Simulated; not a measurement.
System: Co3O4.

Input

```
crystal:
  lattice:
    - [0.0, 4.08185, 4.08185]
    - [4.08185, 0.0, 4.08185]
    - [4.08185, 4.08185, 0.0]
  atoms:
    - { symbol: Co, position: [0.75, 0.75, 0.75] }
    - { symbol: Co, position: [0.5, 0.5, 0.5] }
    - { symbol: Co, position: [0.125, 0.125, 0.125] }
    - { symbol: Co, position: [0.625, 0.125, 0.125] }
    - { symbol: Co, position: [0.125, 0.125, 0.625] }
    - { symbol: Co, position: [0.125, 0.625, 0.125] }
    - { symbol: O, position: [0.8878, 0.8878, 0.8878] }
    - { symbol: O, position: [0.9134, 0.3622, 0.3622] }
    - { symbol: O, position: [0.8878, 0.8878, 0.3366] }
    - { symbol: O, position: [0.3622, 0.9134, 0.3622] }
    - { symbol: O, position: [0.3366, 0.8878, 0.8878] }
    - { symbol: O, position: [0.3622, 0.3622, 0.3622] }
    - { symbol: O, position: [0.8878, 0.3366, 0.8878] }
    - { symbol: O, position: [0.3622, 0.3622, 0.9134] }
hamiltonian:
  xc: r2scan
  pseudopotentials: { kind: paw }
basis:
  ecutwfc: 500
kpoints:
  mp_grid: { grid: [3, 3, 3] }
scf:
  occupations: { method: fermi_dirac, width: 0.1 }
  lower_state_search: "off"
output:
  forces: true
  stress: true
  write_density: true
  write_potential: true
  elf: true
  volumetric_format: npy
```

Command:

```sh
dft run input.yaml --threads 2 --pin off --max-ram 5120MiB --backend cpu --events-out ev --progress --plain --runs-dir out
```

Below, planes, directions and counts refer to the conventional cell (a = 8.16 Å, b = 8.16 Å, c = 8.16 Å, α = 90.00°, β = 90.00°, γ = 90.00°).

Space group Fd-3m; computed pressure about −15 GPa in this cell; computed without spin polarisation.

These are results of an electronic-structure code, DFT, r2SCAN, PAW, plane waves, scalar-relativistic, not measurements.

Question: What can the converged valence pseudo-density and electron localisation function tell about the bonding?

Answer: Co–O (1.94 Å): ρ is about 0.66 e/Å³ halfway; the ELF peaks at about 0.85 in the valence shell of O, 0.7 Å from its nucleus, and is about 0.20 at the midpoint (no localised pair shows between them).

Question: Does the calculation give a band gap?

Answer: It has no gap at the Fermi level in this calculation; for some compounds with open d or f shells that is a failure of the functional, or of the magnetic order tried, and not a property.

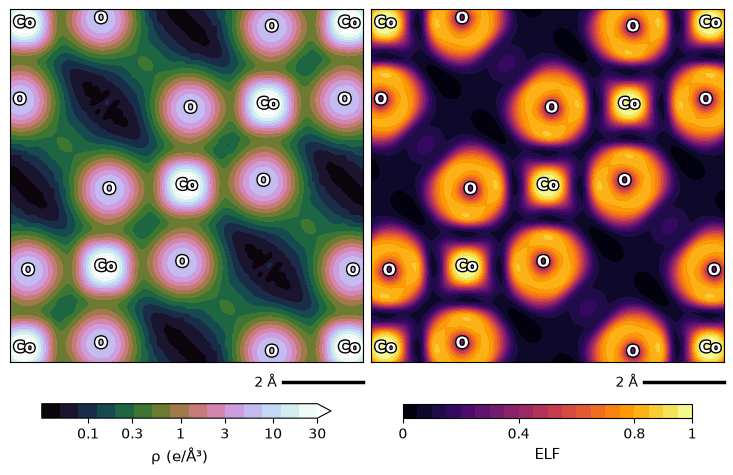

Computed valence pseudo-density and electron localisation function on the (100) plane of the conventional cell, in this order. 

The run behind this (14 atoms in its input) needed 6.5 s (wall time) on 2 threads of AMD EPYC 7B13 (Zen 3), with a peak memory of 0.89 GiB. The host was shared with other jobs. The program was a development build.
